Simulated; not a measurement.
# TlBi2 (P6/mmm): a series of runs, part 2 of 2

### Step 4. Relaxation of cell and atoms, BLYP

Contents of input.yaml:

```yaml
crystal:
  lattice:
    - [5.7086645028, 0.0, 0.0]
    - [-2.8543322514, 4.9438484811, 0.0]
    - [0.0, 0.0, 3.39375558]
  atoms:
    - { symbol: Bi, position: [0.3333333333, 0.6666666667, 0.5] }
    - { symbol: Bi, position: [0.6666666667, 0.3333333333, 0.5] }
    - { symbol: Tl, position: [0.0, 0.0, 0.0] }
hamiltonian:
  xc: blyp
  pseudopotentials: { kind: paw }
kpoints:
  mp_grid: { grid: [6, 6, 8] }
scf:
  occupations: { method: fermi_dirac, width: 0.05 }
output:
  forces: true
  stress: true
relax:
  f_tol: 0.01
  max_steps: 40
  cell: { stress_tol: 0.05 }
```

Started as:

```bash
dft run input.yaml --threads 2 --pin off --max-ram 5632MiB --backend cpu --events-out ev --progress --plain --runs-dir out
```

Wall time 11 s (2 threads of Intel Xeon Platinum 8175M at 2.50GHz (Skylake/Cascade Lake), shared host); peak memory 0.47 GiB.

It converged, with:

| Property | Result |
| --- | --- |
| Free energy | -36322.5715 eV |
| Relaxed volume | 35.70 Å³/atom |
| Relaxed cell | a = 5.951 Å, b = 5.951 Å, c = 3.492 Å, α = 90.00°, β = 90.00°, γ = 120.00° |
| Space group after relaxing (to 0.05 Å) | P6/mmm (No. 191) |
| Energy gained by relaxing | 46.8 meV/atom |
| Ionic steps | 5 |
| Pressure after relaxing | 0.0 GPa |

Step by step:
```csv
step,energy change (eV),largest force (eV/Å),volume (Å³)
1,0.0000,0.0000,95.78
2,-0.1369,0.0000,107.40
3,-0.1380,0.0000,107.19
4,-0.1383,0.0000,107.10
5,-0.1404,0.0000,107.10
```

Final structure:
```
CELL_PARAMETERS angstrom
5.95111 0.00000 0.00000
-2.97556 5.15381 0.00000
0.00000 0.00000 3.49199
ATOMIC_POSITIONS crystal
Bi 0.33333 0.66667 0.50000
Bi 0.66667 0.33333 0.50000
Tl 0.00000 0.00000 0.00000
```

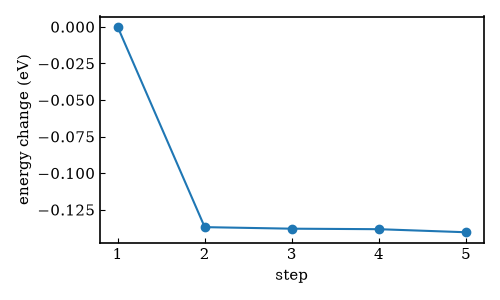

Energy along the run.

Caveat: the plane-wave basis is chosen anew once the cell has moved, so the energies of steps on either side of that aren't comparable; spin-orbit coupling is left out, which moves the levels of the heavy elements; the PAW data sets come from PBE, with cores solved anew for the run's functional, which leaves a small shift of forces and pressure.

### Step 5. Single point, PBE

input.yaml, as its differences from that of step 4:

```diff
@@ -10,3 +10,3 @@
 hamiltonian:
-  xc: blyp
+  xc: pbe
   pseudopotentials: { kind: paw }
@@ -15,3 +15,3 @@
 scf:
-  occupations: { method: fermi_dirac, width: 0.05 }
+  occupations: { method: gaussian, width: 0.012 }
 output:
@@ -19,5 +19,2 @@
   stress: true
-relax:
-  f_tol: 0.01
-  max_steps: 40
-  cell: { stress_tol: 0.05 }
+  eigenvalues: true
```

Potentials or basis: built-in PAW.

Started as:

```bash
dft run input.yaml --threads 2 --pin off --max-ram 5632MiB --backend cpu --events-out ev --progress --plain --runs-dir out
```

The log of the run:

```text
Warning: RAYON_NUM_THREADS=2 ignored (pool sized by the plan → 2); use --threads N
Engine: dft, x86_64-unknown-linux-gnu
Pseudopotentials: kind: paw
Pseudopotential: Bi, paw, valence charge 15, recommended cutoff 420 eV (normal), Bi.paw
Pseudopotential: Tl, paw, valence charge 13, recommended cutoff 420 eV (normal), Tl.paw
Functional definition: PBE
  parameter kappa = 0.804
  parameter beta = 0.06672455060314922
  exchange = pbe_x(kappa = kappa, mu = beta*pi^2/3)
  correlation = pbe_c(beta = beta)
Crystal: 3 atoms, lattice volume = 95.781 Å³
[... 46 lines left out ...]
  atom   1  Bi     0.00000000     0.00000000     0.00000000
  atom   2  Bi    -0.00000000    -0.00000000     0.00000000
  atom   3  Tl     0.00000000    -0.00000000     0.00000000
  max |Σ_I F_I| component: 1.11e-16 eV/Å
--- Stress (GPa, compression-positive) ---
        0.624932       0.000000       0.000000
        0.000000       0.624932       0.000000
        0.000000       0.000000       1.104197
  P = ⅓ Tr σ = 0.7847 GPa (7.847 kbar)
--- Band table (eV; the first three rows and the last of 35) ---
  k-point 0: bands = ["-12.4505", "-12.3742", "-12.3742", "-12.3515", "-12.2981", "-12.2981", "-12.2915", "-12.2915", "-12.2481", "-12.2481", "-2.2357", "-1.1724", "-0.9012", "-0.9012", "-0.7533", "-0.7533", "0.7030", "4.5716", "7.4375", "7.4375", "8.7338", "8.7338", "12.8025", "15.9210", "17.0932", "17.0932"]
  k-point 1: bands = ["-12.4237", "-12.3733", "-12.3733", "-12.3226", "-12.3079", "-12.3079", "-12.2907", "-12.2907", "-12.2563", "-12.2563", "-2.0642", "-1.0883", "-0.8934", "-0.8934", "-0.7902", "-0.7902", "0.8613", "4.6880", "7.6000", "7.6000", "8.9807", "8.9807", "11.1685", "14.2431", "16.9166", "16.9166"]
  k-point 2: bands = ["-12.3711", "-12.3711", "-12.3590", "-12.3314", "-12.3314", "-12.2889", "-12.2889", "-12.2758", "-12.2758", "-12.2523", "-1.5839", "-0.8840", "-0.8769", "-0.8769", "-0.8748", "-0.8748", "1.3042", "4.9396", "8.0429", "8.0429", "9.0123", "9.6975", "9.6975", "11.6666", "14.3000", "15.8530"]
  k-point 34: bands = ["-12.4279", "-12.3724", "-12.3520", "-12.3520", "-12.3345", "-12.3345", "-12.2966", "-12.2221", "-12.1833", "-12.1833", "-1.0723", "-1.0723", "-0.8517", "-0.8517", "-0.6246", "0.6840", "0.6840", "5.8186", "6.9398", "6.9588", "6.9588", "11.1117", "11.1117", "11.8744", "13.7932", "13.7932"]
```

It took 2.4 s on 2 threads of Intel Xeon Platinum 8175M at 2.50GHz (Skylake/Cascade Lake), shared host; peak memory 0.44 GiB.

Results:

| Quantity | Value |
| --- | --- |
| Free energy | -36237.2859 eV |
| Pressure | 0.8 GPa |
| Band gap on the k mesh | none (metal or under the smearing width) |

Stress tensor (GPa, compression positive):
```
0.62 0.00 0.00
0.00 0.62 0.00
0.00 0.00 1.10
```

Caveat: spin-orbit coupling is left out, which moves the levels of the heavy elements.

### Step 6. Overview

```csv
task,level,cell,smearing,pressure (GPa),relaxed volume (Å³/atom)
relaxation of cell and atoms,RPBE,relaxed,fermi-dirac 0.05 eV,0.0,33.86
relaxation of cell and atoms,revPBE,relaxed,fermi-dirac 0.05 eV,0.0,33.48
relaxation of cell and atoms,BLYP,relaxed,fermi-dirac 0.05 eV,0.0,35.70
single point,PBE,as given,gaussian 0.012 eV,0.8,-
```

Alike in all rows: potentials or basis built-in PAW; no spin polarisation; k mesh 6 × 6 × 8; cutoff (eV) 420.

Caveats: spin-orbit coupling is left out, which moves the levels of the heavy elements; the plane-wave basis is chosen anew once the cell has moved, so the energies of steps on either side of that aren't comparable (some runs); the PAW data sets come from PBE, with cores solved anew for the run's functional, which leaves a small shift of forces and pressure (some runs).

Total energies depend on the potentials used, so only differences within one code and one set of settings carry meaning.
